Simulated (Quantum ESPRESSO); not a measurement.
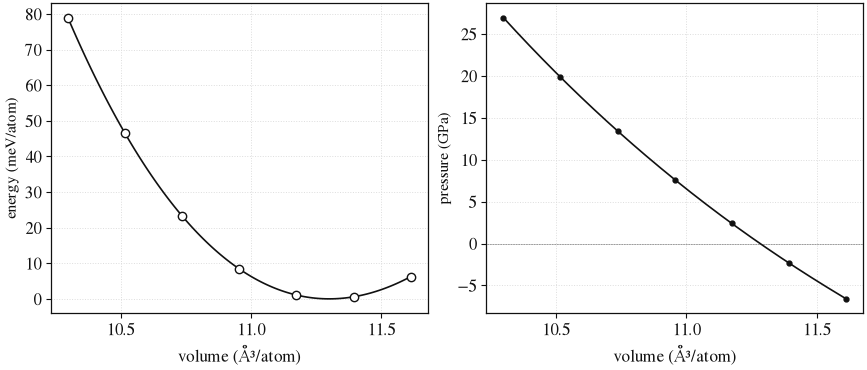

The plot gives the computed energy and pressure against volume for HfO₂, space group Pca2_1 (No. 29).

Cell as given: a = 5.219 Å, b = 5.005 Å, c = 5.033 Å, α = 90.00°, β = 90.00°, γ = 90.00°; 12 atoms.

Computed with Quantum ESPRESSO 7.5: plane-wave DFT, no spin polarisation; energies at scaled volumes of the given cell, shape and fractions fixed, counted from the fit's minimum, third-order Birch-Murnaghan fit. Level: PBE.

k mesh 5×6×5; occupations Fermi–Dirac; smearing width 0.05 eV; potentials SSSP 1.3 efficiency PBE; wave cutoff 816.3 eV; density cutoff 5987 eV.

Q: What equilibrium volume and bulk modulus follow from the curve?

A: A third-order Birch–Murnaghan fit gives V0 = 11.30 Å³/atom, B0 = 243 GPa and B′ = 4.2.

Q: Read off the course of the pressure.

A: It falls from 26.96 GPa at volume 10.30 Å³/atom to −6.60 GPa at 11.61 Å³/atom, and changes sign near 11.29 Å³/atom.

Caveats: the atomic fractions, and in a volume scan the shape, are frozen while scaling, which makes layered, chain and framework solids too stiff.

The computed values:

| volume (Å³/atom) | energy (meV/atom) | pressure (GPa) |
| --- | --- | --- |
| 10.30 | 79.02 | 26.96 |
| 10.52 | 46.53 | 19.85 |
| 10.74 | 23.28 | 13.43 |
| 10.96 | 8.41 | 7.63 |
| 11.17 | 1.08 | 2.39 |
| 11.39 | 0.57 | −2.33 |
| 11.61 | 6.24 | −6.60 |

Run time: the PBE equation of state behind this (12 atoms in its input) took 27 min of wall time on 2 MPI ranks of Arm Neoverse V1. Launch command: `OMP_NUM_THREADS=1 mpirun -n 2 pw.x -nk 2 -in pw.in > pw.out`. The host was shared, so the time is rough.
